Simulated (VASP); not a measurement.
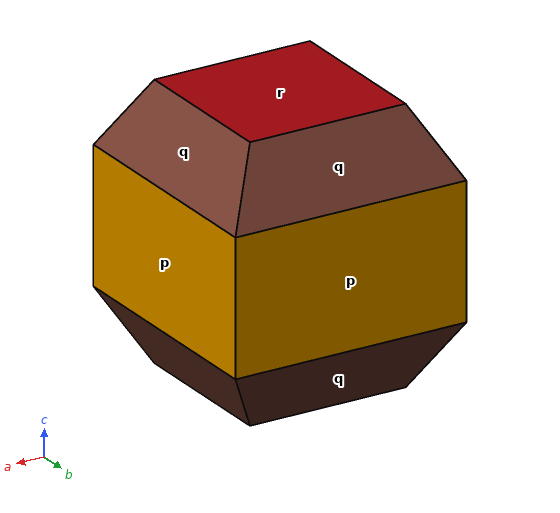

BFDH (Bravais–Friedel–Donnay–Harker) growth shape, computed from the cell and space group alone: each face lies at a distance from the centre proportional to 1/d(hkl), with d taken for the first order that the space group does not extinguish. It ignores bonding, solvent and kinetics. Faces of one form share a colour. Cell of PtS: space group P4_2/mmc (No. 131), a = 3.494 Å, b = 3.494 Å, c = 6.116 Å, α = 90.00°, β = 90.00°, γ = 90.00°. Origin: a cell listed in the Materials Project, as set up for an electronic-structure calculation. Forms under 0.4 % of the area are left out.

Q: Give the Miller indices of each colour.

A: yellow (p): {100} (d = 3.49 Å, 42 % of the area); brown (q): {101} (d = 3.03 Å, 41 % of the area); red (r): {002} (d = 3.06 Å, 17 % of the area).

Cost: the PBE single point behind this (4 atoms in its input) took 56 s on one MPI rank of Intel Xeon Platinum 8488C (Sapphire Rapids). The command was `mpirun -np 1 vasp_std > vasp.out`. The host was shared with other jobs, which can slow a run.
